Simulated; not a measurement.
# Calculations on H

### Vibrations

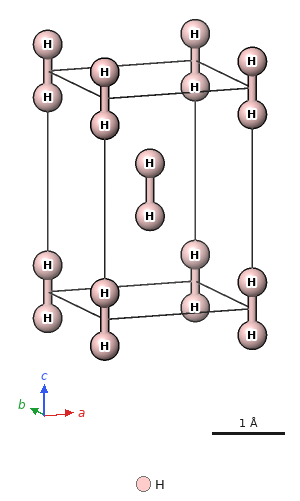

Phonons of crystalline H relaxed at 21 GPa, space group I4/mmm (No. 139), at the zone centre. A ball-and-stick model of the conventional cell (2 times the calculation's cell), seen slightly off an axis. Lengths and directions refer to the drawn axes.

Computed with DFT PBEsol, scalar-relativistic, plane waves, PAW.

Input
```yaml
crystal:
  lattice:
    - [-1.1092450712, 1.1092450712, 1.5758895876]
    - [1.1092450712, -1.1092450712, 1.5758895876]
    - [1.1092450712, 1.1092450712, -1.5758895876]
  atoms:
    - { symbol: H, position: [0.8801951319, 0.8801951319, 0.0] }
    - { symbol: H, position: [0.1198048681, 0.1198048681, 0.0] }
basis:
  ecutwfc: 420
kpoints:
  mp_grid: { grid: [10, 10, 10] }
hamiltonian:
  xc: pbesol
scf:
  occupations: { method: fixed }
output:
  eigenvalues: true
phonons:
  method: dfpt
  dielectric: true
  rigid_motions: translations
  eigenvectors: true
```

Frequencies are those without the non-analytic (LO–TO) term.

Question: Which optical modes does it have, at what frequencies, and is it stable there?

Answer: The calculation's cell holds 2 atoms, so there are 3 optical modes, in 2 levels. The optical modes span E_g + A₁g. No level is unstable.

| level | symmetry | frequency (cm⁻¹) | activity |
| --- | --- | --- | --- |
| 1 | E_g | 368 | Raman-active |
| 2 | A₁g | 4140 | Raman-active |

The displacement patterns (one member of each degenerate set):

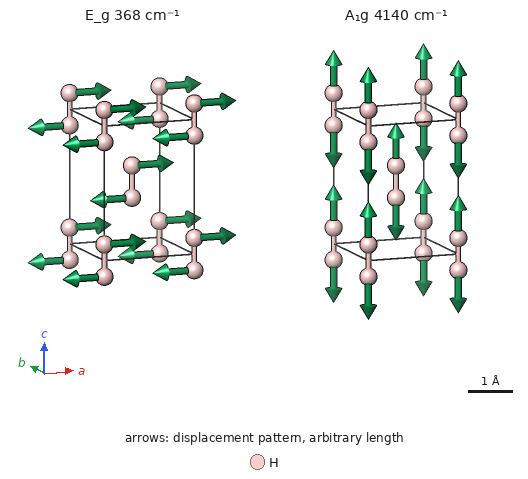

### Softest mode

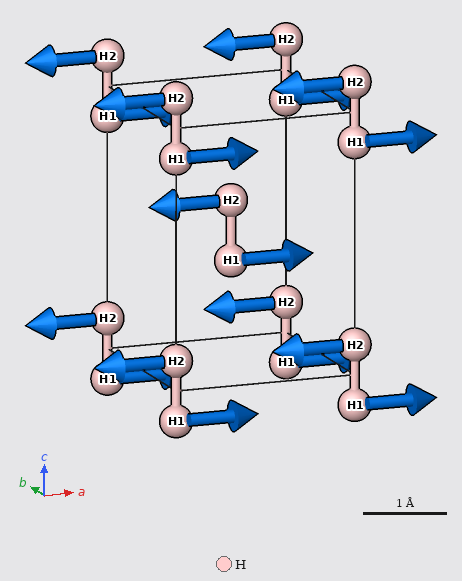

The lowest optical mode of crystalline H relaxed at 13 GPa, space group I4/mmm (No. 139), at the zone centre. Displacements are drawn as blue arrows; their common scale and sign are arbitrary. Style: ball-and-stick. Shown: the conventional cell (2 times the calculation's cell), slightly off an axis. Lengths and directions refer to the drawn axes.

Level of theory: DFT PBEsol, scalar-relativistic, plane waves, PAW.

Input file:
```yaml
crystal:
  lattice:
    - [-1.1646733152, 1.1646733152, 1.646941697]
    - [1.1646733152, -1.1646733152, 1.646941697]
    - [1.1646733152, 1.1646733152, -1.646941697]
  atoms:
    - { symbol: H, position: [0.8850815157, 0.8850815157, 0.0] }
    - { symbol: H, position: [0.1149184843, 0.1149184843, 0.0] }
basis:
  ecutwfc: 420
kpoints:
  mp_grid: { grid: [10, 10, 10] }
hamiltonian:
  xc: pbesol
scf:
  occupations: { method: fixed }
output:
  eigenvalues: true
phonons:
  method: dfpt
  dielectric: true
  rigid_motions: translations
  eigenvectors: true
```

Frequencies are those without the non-analytic (LO–TO) term.

Q: Is this crystal at a minimum with respect to the drawn distortion?

A: Yes: this softest mode has a real frequency, and so have all others here. That speaks for this wave vector alone: the rest of the zone isn't judged here. This is the E_g mode (doubly degenerate; one member of the set is drawn) at 329 cm⁻¹, the lowest optical level, Raman-active by symmetry. All motion is along a; atoms of one kind move against one another, with no net shift of their sublattice; the H–H bond lengths don't change to first order, so for these it is a bending, tilting or sliding motion.

### Softest mode

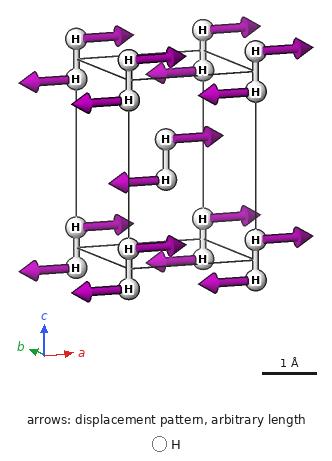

The lowest optical mode of a crystal of H relaxed at 5 GPa, space group I4/mmm (No. 139), at the zone centre. The purple arrows are the displacements of the atoms (eigenvector over the root of the mass), of arbitrary overall length and sign. Style: ball-and-stick. Shown: the conventional cell (2 times the calculation's cell), slightly off an axis. Lengths and directions refer to the drawn axes.

The calculation used DFT PBEsol, scalar-relativistic, plane waves, PAW.

The input:
```yaml
crystal:
  lattice:
    - [-1.2754522321, 1.2754522321, 1.7770983496]
    - [1.2754522321, -1.2754522321, 1.7770983496]
    - [1.2754522321, 1.2754522321, -1.7770983496]
  atoms:
    - { symbol: H, position: [0.893211677, 0.893211677, 0.0] }
    - { symbol: H, position: [0.106788323, 0.106788323, 0.0] }
basis:
  ecutwfc: 420
kpoints:
  mp_grid: { grid: [10, 10, 10] }
hamiltonian:
  xc: pbesol
scf:
  occupations: { method: fixed }
output:
  eigenvalues: true
phonons:
  method: dfpt
  dielectric: true
  rigid_motions: translations
  eigenvectors: true
```

Frequencies are those without the non-analytic (LO–TO) term.

Q: Is this crystal at a minimum with respect to the drawn distortion?

A: Yes: this softest mode has a real frequency, and so have all others here. That speaks for this wave vector alone: the rest of the zone isn't judged here. This is the E_g mode (doubly degenerate; one member of the set is drawn) at 271 cm⁻¹, the lowest optical level, Raman-active by symmetry. All motion is along a; atoms of one kind move against one another, with no net shift of their sublattice; the H–H bond lengths don't change to first order, so for these it is a bending, tilting or sliding motion.

Run times: 3 timed runs behind this (PBEsol phonon) needed 15 to 24 s of wall time each, on one thread (processor not recorded). The program was a development build.
